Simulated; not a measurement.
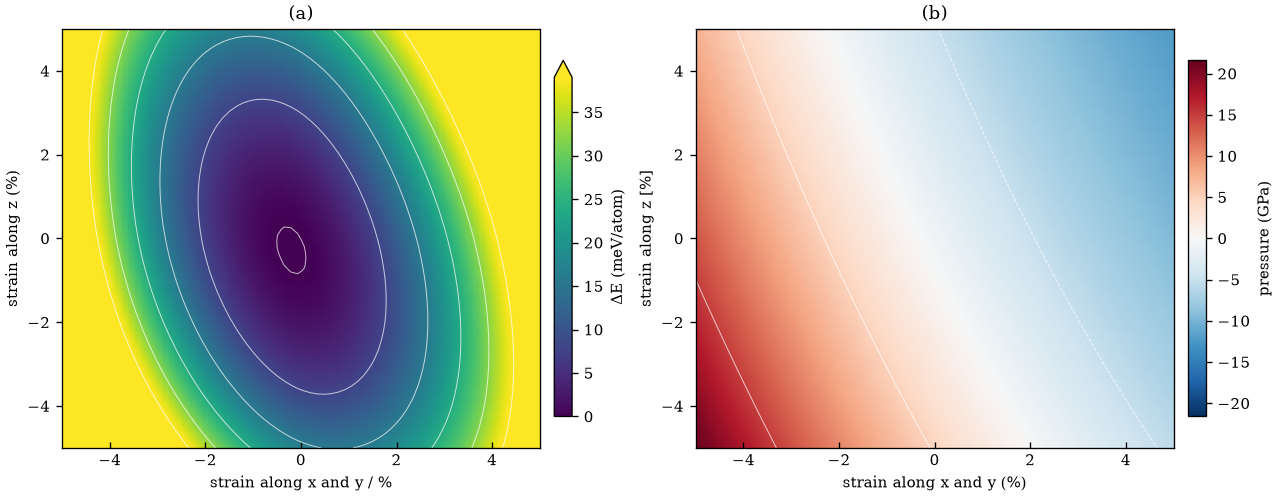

CaMg₂N₂ (P-3m1, No. 164; 5 atoms in the cell). The cell is strained homogeneously, by one strain along x and y and another along z, with fractional coordinates fixed (x along [1 0 0], z along [0 0 1] of the conventional cell). The first coordinate is: strain along x and y; the second: strain along z. The scan uses a 5 × 5 grid. Points are written as (first, second). Energies are in meV/atom, from the lowest grid point. The reference cell is the one listed in the database, not relaxed at this level. Theory: DFT PBEsol, scalar-relativistic, plane waves, PAW. Settings: cutoff 420 eV, k-mesh 9×9×6 in the order of the run's cell vectors, gaussian smearing 0.05 eV, no spin polarisation.

Panel (a) is the energy; panel (b) is the computed pressure, in GPa.

Drawn: a smooth colour map with a few white contour lines, one colour for all values above the top of the scale. Between grid points the surface is interpolated.

How does the pressure vary over the map, and what is it at the lowest grid point?

Answer. It runs from −12.2 GPa at (5.0 %, 5.0 %) to 21.6 GPa at (−5.0 %, −5.0 %). At the lowest grid point, (0.0 %, 0.0 %), it is −0.8 GPa.

```csv
"strain along z ↓, strain along x and y →",−5.0,−2.5,0.0,2.5,5.0
5.0,7.6,0.6,−4.8,−9.0,−12.2
2.5,10.4,2.9,−3.0,−7.5,−11.0
0.0,13.6,5.5,−0.8,−5.7,−9.5
−2.5,17.3,8.6,1.8,−3.6,−7.7
−5.0,21.6,12.2,4.8,−1.1,−5.6
```
